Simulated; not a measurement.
# Cr3GaN (Pm-3m): notebook

Runs on Cr3GaN. Level: PBEsol. Tasks: single point.

Program: an electronic-structure code. These are calculated values, not measurements. Logs are shortened: lines on timing, memory, paths and dates and some standing lists are left out, and cuts for length are marked.

**1. The crystal as given**

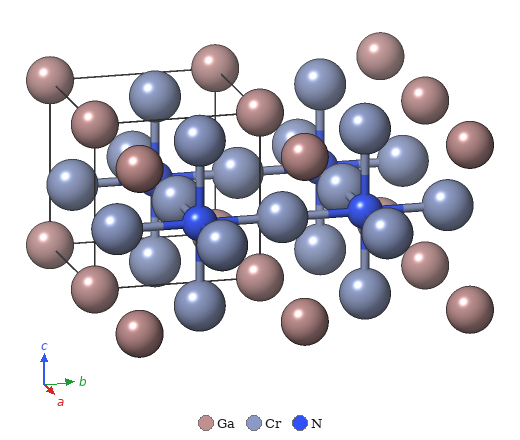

The structure, seen slightly off an axis (gallium pink, chromium light blue, nitrogen blue).

The cell comes from a database or a generator and needn't be the stable form of this composition.

**2. Single point, PBEsol, collinear spin, ferromagnetic start**

File input.yaml:

```yaml
crystal:
  lattice:
    - [3.829202, 0.0, 0.0]
    - [0.0, 3.829202, 0.0]
    - [0.0, 0.0, 3.829202]
  atoms:
    - { symbol: Ga, position: [0.0, 0.0, 0.0] }
    - { symbol: Cr, position: [0.5, 0.5, 0.0], spin: 3.0 }
    - { symbol: Cr, position: [0.0, 0.5, 0.5], spin: 3.0 }
    - { symbol: Cr, position: [0.5, 0.0, 0.5], spin: 3.0 }
    - { symbol: "N", position: [0.5, 0.5, 0.5] }
hamiltonian:
  xc: pbesol
  pseudopotentials: { kind: paw }
magnetization:
  spin_polarized: true
kpoints:
  mp_grid: { grid: [7, 7, 7] }
scf:
  occupations: { method: fermi_dirac, width: 0.05 }
output:
  forces: true
  stress: true
  eigenvalues: true
  write_density: true
  write_potential: true
  elf: true
  volumetric_format: npy
```

Potentials or basis: built-in PAW.

The run is started by

```console
$ dft run input.yaml --threads 2 --pin off --max-ram 5632MiB --backend cpu --events-out ev --progress --plain --runs-dir out
```

Log:

```text
Warning: RAYON_NUM_THREADS=2 ignored (pool sized by the plan → 2); use --threads N
Engine: dft, x86_64-unknown-linux-gnu
Pseudopotentials: kind: paw
Pseudopotential: Ga, paw, valence charge 13, recommended cutoff 420 eV (normal), Ga.paw
Pseudopotential: Cr, paw, valence charge 14, recommended cutoff 420 eV (normal), Cr.paw
Pseudopotential: N, paw, valence charge 5, recommended cutoff 420 eV (normal), N.paw
Functional definition: PBEsol
  exchange = pbesol_x
  correlation = pbesol_c
Crystal: 5 atoms, lattice volume = 56.147 Å³
Basis set: ecut = 420 eV, 1045 PW (Γ), exchange–correlation on 54×54×54 points (8 copies of the dense FFT grid, shifted against one another)
Bands: 42, of which v1, the nominal top of the filled ones, is band 30 counted from 1 (29 counted from 0)
Symmetry: 48 space group operations
Space group: Pm-3m (ITA 221), of the structure as read, at distance tolerance 3.8e-5 Å
Magnetic group: BNS 221.92 (UNI 1594), of the structure as read, at distance tolerance 3.8e-5 Å
k-points: 20 of 343
Non-local potential: Ga, projectors of the file, l = 0: 2, l = 1: 2, l = 2: 3, l = 3: 1
Non-local potential: Cr, projectors of the file, l = 0: 3, l = 1: 2, l = 2: 3, l = 3: 1
Non-local potential: N, projectors of the file, l = 0: 2, l = 1: 2, l = 2: 1
PAW form: soft (Blöchl's): semilocal exchange-correlation on the pseudo side does not see the compensation charge
PAW frozen core: Ga, regenerated for the run's functional, and the local potential with it (the file was generated under x = pbe(κ = 0.804, μ = 0.2195149727645171), c = pbe(β = 0.06672455060314922))
PAW frozen core: Cr, regenerated for the run's functional, and the local potential with it (the file was generated under x = pbe(κ = 0.804, μ = 0.2195149727645171), c = pbe(β = 0.06672455060314922))
PAW frozen core: N, regenerated for the run's functional, and the local potential with it (the file was generated under x = pbe(κ = 0.804, μ = 0.2195149727645171), c = pbe(β = 0.06672455060314922))
PAW one-centre angular grid: Ga, 590 points (default); XC on 64 Gauss nodes
PAW one-centre angular grid: Cr, 590 points (default); XC on 64 Gauss nodes
PAW one-centre angular grid: N, 110 points (default); XC on 64 Gauss nodes
Initial density: superposition of atomic densities (chi_scale 0.1, normalization cell, long waves kept (reshape's long-wave potential 0.01 eV rms))
Starting moments: Σ|m| = 9 μB on 3 of 5 sites
Initial wavefunctions: pseudopotential atomic-orbital guess
Functional: x = pbesol(κ = 0.804, μ = 0.12345679012345678), c = pbesol(β = 0.046)
SCF iter   1: F=—  HF=-14179.074955 eV  |F-HF|=—  |Δ(HF+E_count)|=         —  Δρ=2.37e-1 (↑2.37e-1 ↓9.84e-2)  dr2=1.66e1  dr2_m=1.33e1  M=1.205 μB ∫|m|=1.395 μB  β_m=0.30  ethr=3.10e-3  ⟨swp⟩=5.3  Hψ=5265  notcnv=0
Mixer restart at iter 1: flushing history
preconditioner: auto → Kerker (q_TF=auto, 2.759 Å⁻¹)  [metal: Δε(μ)=0.016 eV  Ē_g=11.528 eV  σ=0.050 eV  W_gap=0.08  n_scr=18 (ndim 8)  ℏωp=29.7 eV  f_vac=0.000  D(μ)=5.18/eV (n_scr^D=80)]
spin=Collinear: Kerker preconditioning applied to the charge; magnetization (m = ρ↑ − ρ↓) channel mixes plain (no charge-response kernel on spin).
SCF iter   2: F=—  HF=-14173.250524 eV  |F-HF|=—  |Δ(HF+E_count)|=    5.82e0  Δρ=1.38e-1 (↑1.38e-1 ↓7.79e-2)  dr2=3.98e0  dr2_m=5.67e0  M=1.498 μB ∫|m|=1.657 μB  β_m=0.51  ethr=3.10e-3  ⟨swp⟩=2.9  Hψ=3645  notcnv=0  defer=81
[... 23 lines left out ...]
SCF iter   3: F=—  HF=-14170.977652 eV  |F-HF|=—  |Δ(HF+E_count)|=   5.37e-3  Δρ=2.45e-4 (↑2.45e-4 ↓2.11e-4)  dr2=8.77e-5  dr2_m=5.11e-6  M=-0.410 μB ∫|m|=2.369 μB  ethr=1.80e-7  ⟨swp⟩=1.0  Hψ=10292  notcnv=0
SCF iter   4: F=—  HF=-14170.977646 eV  |F-HF|=—  |Δ(HF+E_count)|=   5.67e-6  Δρ=3.81e-5 (↑2.65e-5 ↓3.81e-5)  dr2=4.08e-7  dr2_m=3.71e-7  M=-0.418 μB ∫|m|=2.382 μB  ethr=1.95e-7  ⟨swp⟩=1.0  Hψ=7393  notcnv=0
SCF iter   5: F=—  HF=-14170.977647 eV  |F-HF|=—  |Δ(HF+E_count)|=   4.61e-7  Δρ=7.37e-6 (↑7.37e-6 ↓6.18e-6)  dr2=5.02e-8  dr2_m=7.68e-9  M=-0.422 μB ∫|m|=2.388 μB  ethr=1.67e-10  ⟨swp⟩=1.4  Hψ=8848  notcnv=0
SCF iter   6: F=-14170.977647 eV  HF=-14170.977647 eV  |F-HF|=5.89e-9  |Δ(HF+E_count)|=   2.34e-8  Δρ=2.33e-6 (↑1.13e-6 ↓2.33e-6)  dr2=5.95e-9  dr2_m=3.40e-10  M=-0.422 μB ∫|m|=2.390 μB  ethr=1.28e-10  ⟨swp⟩=1.0  Hψ=8457  notcnv=0
SCF iter   7: F=-14170.977647 eV  HF=-14170.977647 eV  |F-HF|=5.88e-9  |Δ(HF+E_count)|=  5.46e-12  Δρ=2.33e-6 (↑1.14e-6 ↓2.33e-6)  dr2=5.95e-9  dr2_m=3.39e-10  M=-0.422 μB ∫|m|=2.390 μB  ethr=9.92e-12  ⟨swp⟩=1.0  Hψ=9575  notcnv=0
SCF 2 converged in 7 iterations: F = -14170.977647 eV  dr2 = 5.95e-9
iter 1 solved again at ethr=9.97e-12 eV; its pass at ethr=3.10e-3 eV (dr2=5.98e-9 eV) is discarded
SCF iter   1: F=—  HF=-14170.977647 eV  |F-HF|=—  |Δ(HF+E_count)|=         —  Δρ=2.33e-6 (↑1.13e-6 ↓2.33e-6)  dr2=5.95e-9  dr2_m=3.42e-10  M=-0.422 μB ∫|m|=2.390 μB  β_m=0.30  ethr=9.97e-12  ⟨swp⟩=1.5  Hψ=10718  notcnv=0
preconditioner: auto → Kerker (q_TF=auto, 2.759 Å⁻¹)  [metal: Δε(μ)=0.009 eV  Ē_g=10.478 eV  σ=0.050 eV  W_gap=0.05  n_scr=18 (ndim 8)  ℏωp=29.7 eV  f_vac=0.000  D(μ)=4.91/eV (n_scr^D=56)]
spin=Collinear: Kerker preconditioning applied to the charge; magnetization (m = ρ↑ − ρ↓) channel mixes plain (no charge-response kernel on spin).
SCF iter   2: F=-14170.977647 eV  HF=-14170.977647 eV  |F-HF|=7.93e-9  |Δ(HF+E_count)|=  4.64e-10  Δρ=2.10e-6 (↑2.10e-6 ↓1.30e-6)  dr2=8.16e-9  dr2_m=1.22e-10  M=-0.422 μB ∫|m|=2.390 μB  ethr=9.92e-12  ⟨swp⟩=7.3  Hψ=14627  notcnv=0
SCF 3 converged in 2 iterations: F = -14170.977647 eV  dr2 = 8.16e-9
WARN: the starting moments were not kept: 2 of 3 ended reversed and 1 kept their direction, counting a site from 0.1 of the cell's largest site moment. The largest reversed, site 3 (counted from 0, in the order of the report's site_moments_mub), started with +3.0 μB and closes at -5.4e-1 μB in its sphere. The net magnetisation is 4.2e-1 μB in size, at most 0.1 of the 9 μB that the starting moments add up to as vectors. The SCF closed on another magnetic arrangement than the starting moments describe; that does not show which of the two is lower. This SCF took its magnetisation from a saved state (the deck's checkpoint.read, a session's seed or a resume), or from the single point or search that the run made first, and not from the starting moments. Where the run's atoms have moved since that state, how it is taken is a key of its own (checkpoint.density_extrapolation: follow_atoms, where typed, takes the whole of its magnetisation to them with its atoms, but for some exceptions; the density_extrapolation keyword of a session's seed is the same key). To be rid of a resumed run's state, run its deck in a fresh run directory. To be rid of the state of a single point that the run made first, give starting moments in the input or, where a deck that gives them still makes one, type scf.lower_state_search: off. To try another start, run it without that state.
SCF converged after 2 iterations
Stability not told: the lowest value that the SCF's own minimisation read on its close, 7.0e-2 (residual 1.2e-5), is positive but too near zero to vouch for directions that it does not look along: no lower mode is shown, and none is ruled out
Magnetization: -0.4224 μB (29.7888 up, 30.2112 down)
Absolute magnetization: 2.3918 μB (∫|ρ↑−ρ↓|, with the PAW one-centre terms)
Spin contamination: 0.4929 ħ² per cell (⟨S²⟩ above its minimum at these occupations)
Per-site moments (μB) at R_I (Å): [(0.0036473868710900103, 1.1169075640523995), (-0.5403684048596423, 0.7897729125), (0.7388517694392536, 0.7897729125), (-0.540368404859643, 0.7897729125), (0.008143061883965231, 0.7897729125)]
Free energy (F): -14170.977647 eV
Harris-Foulkes:  -14170.977647 eV  (|F-HF|=7.93e-9)
Internal energy: -14170.937053 eV  (E = F + TS)
E sigma→0 (E₀):  -14170.957350 eV
Entropy (-TS):   -0.040594 eV (-8.119 meV/atom)
Fermi energy:    16.742114 eV
--- Per-component energies (eV) ---
  E_band       = -459.566020
  E_kinetic    = 1282.198694
  E_local      = -5602.361852  (includes V_loc(G=0)·N_el)
  E_nonlocal   = 713.780877
  E_hartree    = 2482.506960
  E_xc         = -545.989436
  E_vxc        = -669.758461  (∫ρ·V_xc dr)
  E_paw        = -5574.755340  (= ΣΔE_a)
  E_vpaw       = -1148.439209  (= ΣTr[D̂ρ^β])
  E_aug_tail   = 0.001231  (compensation charges beyond the density's cutoff)
  E_ewald      = -6927.689262
  E_core_change = 1.371075  (= ΣΔE_core)
  E_smearing   = -0.040594  (= −TS)
  E_closure    = -0.000000  (closes the sum)
  Σ components = -14170.977647   (vs F -14170.977647, Δ=0.00e0)
--- Forces (eV/Å), atoms counted from 1 ---
  atom   1  Ga    -0.00000000     0.00000000     0.00000000
  atom   2  Cr     0.00000000     0.00000000     0.00000000
  atom   3  Cr     0.00000000     0.00000000     0.00000000
  atom   4  Cr    -0.00000000     0.00000000     0.00000000
  atom   5  N      0.00000000    -0.00000000     0.00000000
  max |Σ_I F_I| component: 1.89e-29 eV/Å
--- Stress (GPa, compression-positive) ---
       -8.158580      -0.000000       0.000000
       -0.000000      -8.112335       0.000000
        0.000000       0.000000      -8.112335
  P = ⅓ Tr σ = -8.1278 GPa (-81.278 kbar)
--- Band table (eV; the first three rows and the last of 80) ---
  k-point 0 ↑: bands = ["-55.1932", "-54.3967", "-54.3313", "-26.7581", "-26.7130", "-26.7130", "-26.1059", "-26.1059", "-25.7704", "-25.7704", "-25.7472", "-25.7201", "-0.6888", "2.1362", "2.1377", "2.1527", "2.1604", "2.1604", "7.6910", "12.0335", "12.0335", "12.0400", "13.9128", "13.9128", "13.9945", "14.0012", "14.3439", "16.5253", "17.1398", "17.1593", "17.1593", "17.4929", "18.5501", "18.6083", "18.6083", "18.7040", "18.7040", "18.7671", "18.8158", "20.5467", "24.6314", "24.7267"]
  k-point 1 ↑: bands = ["-55.1929", "-54.3936", "-54.3347", "-26.7549", "-26.7123", "-26.7089", "-26.1041", "-26.0972", "-25.7819", "-25.7800", "-25.7476", "-25.7230", "-0.5716", "2.1395", "2.1472", "2.1544", "2.1613", "2.1620", "7.8313", "11.4956", "11.8959", "11.9069", "13.8915", "13.9597", "13.9864", "14.0496", "14.4615", "16.4486", "16.8283", "16.9394", "17.0834", "17.2626", "18.4049", "18.5049", "18.6066", "18.6181", "19.0218", "19.3314", "19.4221", "20.7592", "24.6800", "25.0904"]
  k-point 2 ↑: bands = ["-55.1922", "-54.3848", "-54.3440", "-26.7476", "-26.7106", "-26.6992", "-26.0992", "-26.0754", "-25.8091", "-25.8038", "-25.7492", "-25.7291", "-0.2889", "2.1464", "2.1585", "2.1633", "2.1657", "2.1693", "8.1241", "10.6670", "11.6410", "11.6600", "13.1186", "14.0448", "14.0597", "14.0739", "14.9076", "16.2396", "16.5159", "16.7584", "16.9044", "17.2314", "17.9922", "18.4247", "18.4318", "18.6037", "19.6624", "20.4504", "20.6151", "20.8457", "24.6353", "25.7245"]
  k-point 39 ↓: bands = ["-55.0457", "-55.0424", "-54.2611", "-26.9034", "-26.6465", "-26.5624", "-26.5593", "-26.4464", "-26.3606", "-25.9279", "-25.6567", "-25.6566", "1.3207", "2.1333", "2.1357", "2.1440", "2.2092", "2.2144", "8.8231", "8.8260", "8.8400", "9.8814", "14.0198", "14.3349", "14.3389", "15.5314", "15.5650", "15.7267", "15.7563", "15.8559", "15.9241", "17.0452", "17.5003", "18.2781", "18.3395", "18.4916", "19.5758", "20.4126", "20.4509", "20.5740", "25.1230", "26.0123"]
```

Wall time 18 s (2 threads of AMD EPYC 9R45 (Zen 5), shared host); peak memory 0.88 GiB.

What came out:

| Item | Value |
| --- | --- |
| Free energy | -14170.9776 eV |
| Pressure | -8.1 GPa |
| Band gap on the k mesh | none (metal or under the smearing width) |
| Net moment | -0.42 μB per cell |
| Absolute moment | 2.39 μB per cell |
| Site moments | Ga +0.00; Cr -0.54, +0.74; N +0.01 μB |

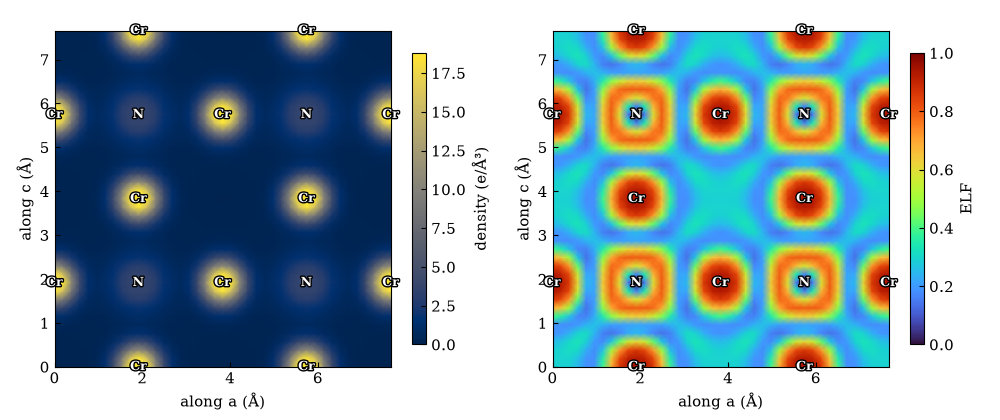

Density (left) and ELF (right) in the ac plane at y = 0.500 (fractional), which holds Cr and N. Only atoms in the plane are labelled; the density scale stops at 18.80 e/Å³. Both are smooth PAW fields of the valence electrons: close to the nuclei they are not physical.

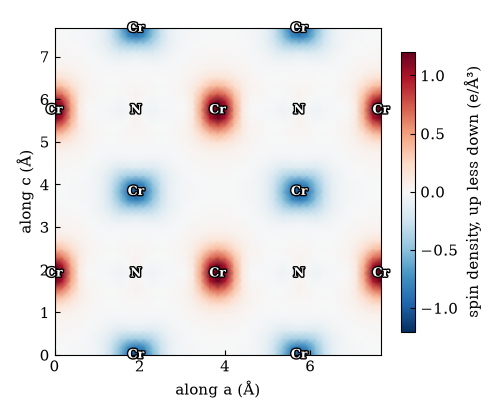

Spin density in the ac plane at y = 0.500 (fractional), which holds Cr and N.

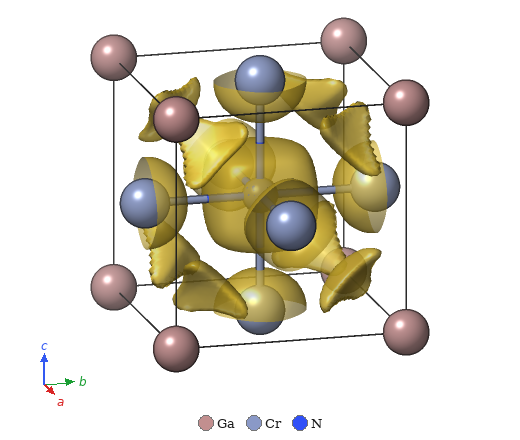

Surface of ELF = 0.40, just under the lower of the main maxima, in one cell; it is cut at the cell's faces.

ELF peaks at 0.80 in the shell around N, 0.6 Å from N; 0.45 beside Ga, off the lines to its neighbours, 1.3 Å from Ga.

Caveat: the PAW data sets come from PBE, with cores solved anew for the run's functional, which leaves a small shift of forces and pressure; the starting moments weren't kept.

**3. Single point, PBEsol, collinear spin, antiferromagnetic start**

Edit input.yaml of step 2 so:

```diff
@@ -8,3 +8,3 @@
     - { symbol: Cr, position: [0.5, 0.5, 0.0], spin: 3.0 }
-    - { symbol: Cr, position: [0.0, 0.5, 0.5], spin: 3.0 }
+    - { symbol: Cr, position: [0.0, 0.5, 0.5], spin: -3.0 }
     - { symbol: Cr, position: [0.5, 0.0, 0.5], spin: 3.0 }
@@ -24,5 +24 @@
   eigenvalues: true
-  write_density: true
-  write_potential: true
-  elf: true
-  volumetric_format: npy
```

Potentials or basis: built-in PAW.

The run is started by

```console
$ dft run input.yaml --threads 2 --pin off --max-ram 5632MiB --backend cpu --events-out ev --progress --plain --runs-dir out
```

Wall time 4.4 s (2 threads of AMD EPYC 9R45 (Zen 5), shared host); peak memory 0.55 GiB.

The run converged. Its results:

- Free energy: -14170.9776 eV
- Pressure: -8.1 GPa
- Band gap on the k mesh: none (metal or under the smearing width)
- Net moment: 0.42 μB per cell
- Absolute moment: 2.39 μB per cell
- Site moments: Ga -0.00; Cr +0.54, -0.74; N -0.01 μB

Levels at points of the mesh, in eV from the Fermi level:
Spin up:
```tsv
k point	band 26	band 27	band 28	band 29	band 30	band 31	band 32	band 33	band 34	band 35
(0.00, 0.00, 0.00)	-2.82	-2.53	-0.14	-0.14	0.26	0.50	0.59	1.63	1.64	1.92
```
Spin down:
| k point | band 25 | band 26 | band 27 | band 28 | band 29 | band 30 | band 31 | band 32 | band 33 | band 34 |
| --- | --- | --- | --- | --- | --- | --- | --- | --- | --- | --- |
| (0.00, 0.00, 0.00) | -2.75 | -2.74 | -2.40 | -0.22 | 0.40 | 0.42 | 0.42 | 0.75 | 1.81 | 1.87 |

Caveat: the PAW data sets come from PBE, with cores solved anew for the run's functional, which leaves a small shift of forces and pressure.

**4. Single point, PBEsol, collinear spin, ferrimagnetic start**

Edit input.yaml of step 3 so:

```diff
@@ -8,3 +8,3 @@
     - { symbol: Cr, position: [0.5, 0.5, 0.0], spin: 3.0 }
-    - { symbol: Cr, position: [0.0, 0.5, 0.5], spin: -3.0 }
+    - { symbol: Cr, position: [0.0, 0.5, 0.5], spin: -1.5 }
     - { symbol: Cr, position: [0.5, 0.0, 0.5], spin: 3.0 }
```

The run is started by

```console
$ dft run input.yaml --threads 2 --pin off --max-ram 5632MiB --backend cpu --events-out ev --progress --plain --runs-dir out
```

It took 4.4 s on 2 threads of AMD EPYC 9R45 (Zen 5), shared host; peak memory 0.54 GiB.

The run converged. Its results:

| Item | Value |
| --- | --- |
| Free energy | -14170.9776 eV |
| Pressure | -8.1 GPa |
| Band gap on the k mesh | none (metal or under the smearing width) |
| Net moment | 0.42 μB per cell |
| Absolute moment | 2.39 μB per cell |
| Site moments | Ga -0.00; Cr +0.54, -0.74; N -0.01 μB |

Levels at points of the mesh, in eV from the Fermi level:
Spin up:
```tsv
k point	band 28	band 29	band 30	band 31	band 32	band 33
(0.00, 0.00, 0.00)	-0.14	-0.14	0.26	0.50	0.59	1.63
```
Spin down:
```tsv
k point	band 26	band 27	band 28	band 29	band 30	band 31	band 32	band 33
(0.00, 0.00, 0.00)	-2.74	-2.40	-0.22	0.40	0.42	0.42	0.75	1.81
```

Caveat: the PAW data sets come from PBE, with cores solved anew for the run's functional, which leaves a small shift of forces and pressure. With open d or f shells a metallic result of PBEsol can be an artefact of self-interaction; +U or a hybrid may open a gap.

**5. Overview**

```tsv
spin	gap on the mesh (eV)	pressure (GPa)	moment (μB)
collinear, ferromagnetic start	none	-8.1	0.42
collinear, antiferromagnetic start	none	-8.1	0.42
collinear, ferrimagnetic start	none	-8.1	0.42
```

Alike in all rows: task single point; level PBEsol; potentials or basis built-in PAW; cell as given; k mesh 7 × 7 × 7; cutoff (eV) 420; smearing fermi-dirac 0.05 eV.

Every run on the cell as given and a fine mesh finds a metal.

Caveats: the PAW data sets come from PBE, with cores solved anew for the run's functional, which leaves a small shift of forces and pressure; the starting moments weren't kept (some runs).

Total energies depend on the potentials used, so only differences within one code and one set of settings carry meaning.
